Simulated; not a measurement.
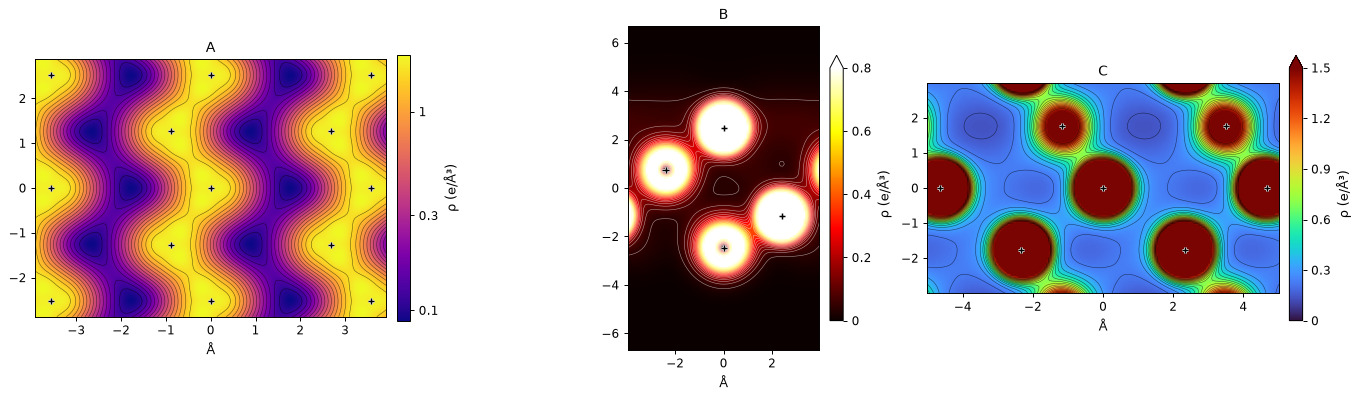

The valence charge density (pseudo) of 3 systems, each on a plane through atoms (crosses mark nuclei in the plane).

These are results of DFT PBE, scalar-relativistic, plane waves, PAW, not measurements.

System 1: Mo2C, the (110) plane of the conventional cell. Space group P-3m1; a cell that goes back to a database of computed crystals (as listed there, or changed since), not necessarily the ambient phase; computed without spin polarisation.

```xyz
3
Lattice="-3.0593 0.0000 0.0000 1.5297 1.3097 2.3031 0.0000 4.0501 -2.3031" Properties=species:S:1:pos:R:3 pbc="T T T"
Mo   -1.5297    3.4743   -0.9597
Mo    0.0000    1.8854    0.9597
C     0.0000    2.0250   -1.1516
```

System 2: C, the (011) plane of the conventional cell. Space group Fd-3m.

```
CELL_PARAMETERS angstrom
3.57147 0.00000 0.00000
0.00000 3.57147 0.00000
0.00000 0.00000 3.57147
ATOMIC_POSITIONS crystal
C 0.50000 0.00000 0.00000
C 0.00000 0.50000 0.00000
C 0.00000 0.00000 0.50000
C 0.50000 0.50000 0.50000
C 0.75000 0.25000 0.25000
C 0.25000 0.75000 0.25000
C 0.25000 0.25000 0.75000
C 0.75000 0.75000 0.75000
```

System 3: LaS (slab), the (110) plane of the calculation cell, a cut from vacuum to vacuum. 

Which map belongs to which system?

Panel A is system 2, C: the plane holds C. C–C (1.55 Å): ρ at the midpoint is about 1.6 e/Å³. Panel B is system 3, LaS: the plane holds S and La. La–S (2.74 Å): the density is about 0.37 e/Å³ at the midpoint. Panel C is system 1, Mo2C: the plane holds Mo and C. Mo–C (2.12 Å): ρ is about 0.74 e/Å³ halfway.

Wall-clock times: PBE cell relaxation (2 atoms), 3.3 s on one thread of Arm Neoverse V1; PBE single point (3 atoms), 6.8 s on 2 threads of AMD EPYC 9R45 (Zen 5); PBE relaxation (4 atoms), 1.8 min on one thread of AMD EPYC (Zen 3). Launch command of the longest: `dft run input.yaml --threads 1 --pin off --max-ram 2560MiB --backend cpu --events-out ev --progress --plain --runs-dir out`. This isn't a like-for-like benchmark. The hosts were shared with other jobs. The program was a development build.
